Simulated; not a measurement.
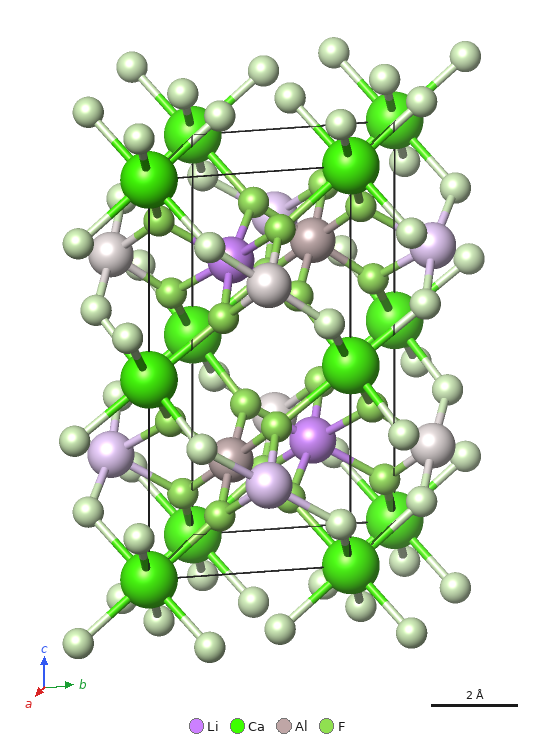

Ball-and-stick representation of a periodic structure, projected slightly off an axis. The frame is the conventional unit cell; atoms at its boundary are shown with their periodic copies. Atoms just outside the outline that bond to atoms inside are added, in fainter colours.

Pairs joined by sticks: Al–F up to 2.27 Å, Ca–F up to 2.86 Å, F–Li up to 2.41 Å (cut-off distances).

The composition is LiCaAlF₆.

### Describe the environment of the F atoms.

Each F has one Li, one Ca and one Al (about 2.0 Å to Li, 2.3 Å to Ca, 1.8 Å to Al).

### Describe the environment of the Li atoms.

Six F in a distorted octahedral arrangement at about 2.0 Å.

### What kind of network do the bonds form?

With all bonds counted the structure is a three-dimensional framework. Leaving out the bonds to Ca and Li, what remains is separate AlF6 groups.

The structure comes from a structure as deposited in the Crystallography Open Database. Earlier steps of the study may have refined or changed the cell and positions. It was run through an electronic-structure code as a DFT input.

At this level of theory the cell isn't at rest (compressed, at 5 GPa), so its distances can differ from those at equilibrium, the more so the softer the solid.

Time and hardware: the run behind this (18 atoms in its input) took 14 s (wall time) on one thread of Arm Neoverse V2. Command: `dft run input.yaml --threads 1 --pin off --max-ram 2560MiB --backend cpu --events-out ev --progress --plain --runs-dir out`. The host was shared, and the program was a development build.
